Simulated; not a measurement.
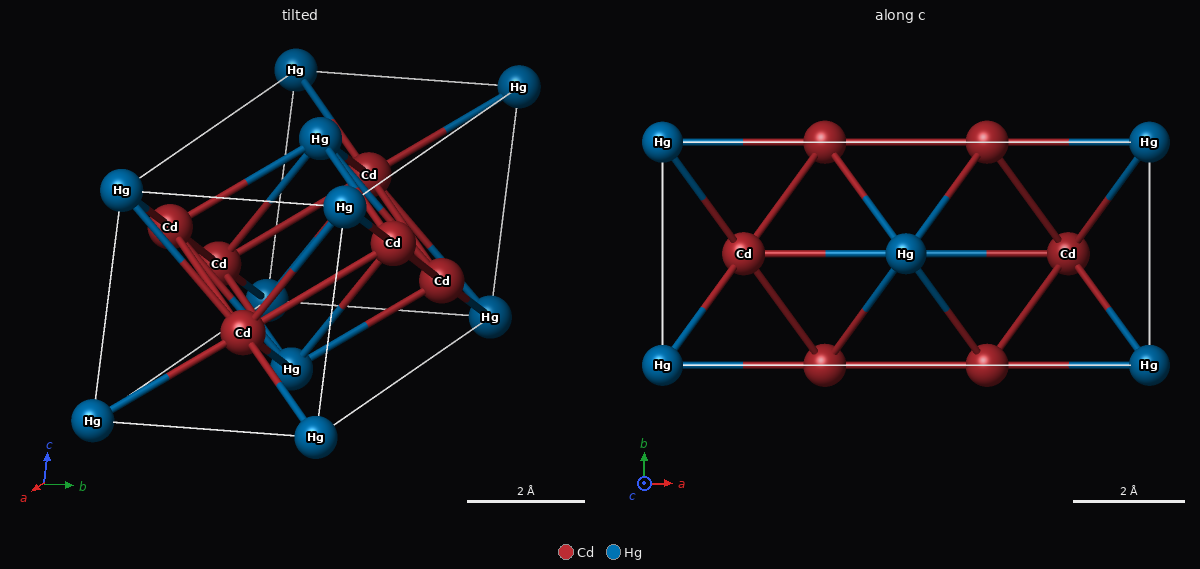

The figure gives a ball-and-stick picture of the atoms, viewed slightly off an axis and along the c axis. The box is the conventional unit cell; atoms on or close to its faces, edges and corners are drawn wherever they repeat.

The box has a = 9.58 Å, b = 4.04 Å, c = 4.04 Å, α = 90.00°, β = 113.18°, γ = 90.00°.

What ratio of elements does the structure have?

Answer. Cd2Hg. The cell holds 4 Cd, 2 Hg, counting shared atoms by their share.

What kind of lattice is this?

Answer. Base-centred monoclinic.

Determine the space group.

Answer. C2/m (No. 12), with Cd on 4i and Hg on 2a.

The initial geometry was a structure listed in the Materials Project. Later steps of the study changed the cell or its atoms. The atoms were relaxed in a fixed cell with the program, DFT PBE, scalar-relativistic, plane waves, PAW.

Time and hardware: the PBE relaxation behind this (6 atoms in its input) took 1.7 min of wall time on one thread (processor not recorded). The program was a development build.
